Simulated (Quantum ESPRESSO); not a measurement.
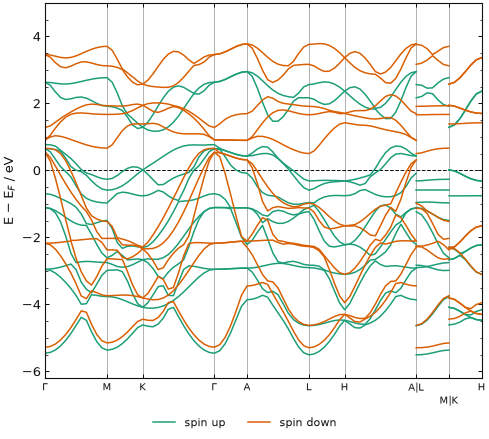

Band structure. Energies are counted from the Fermi level.

The material is CdI2-type CrSe$_{2}$, space group P-3m1 (No. 164), 3 atoms in the cell; a = 3.528 Å, c = 5.773 Å (hexagonal axes).

Level of theory: LDA, JTH 2.0 LDA, collinear spin, ferromagnetic start, no spin-orbit coupling, 7×7×4 k mesh, 490 eV cutoff, Fermi-Dirac smearing of 0.05 eV; code Quantum ESPRESSO 7.5.

Metal, semiconductor or insulator?

Answer. A metal: 3 spin-up and 3 spin-down bands cross the Fermi level along this path.

Which levels at L lie nearest to the Fermi level?

Answer. At L the nearest levels lie 0.32 eV below and 0.50 eV above the Fermi level.

The run ends ferromagnetic, with 2.16 μB a cell. The k mesh is coarse. Spin-orbit coupling is left out, which matters for Se. The magnetic state is the one that this start led to; another may lie lower. The cell comes from a database of computed structures, and whether it is the stable form of this composition wasn't checked. Bands are joined in order of energy, so crossings between the computed points show as kinks or gaps.

Cost: the Quantum ESPRESSO run behind this (3 atoms in its input) needed 4.3 min on one thread of Arm Neoverse V2. The host was shared, so the time is rough.
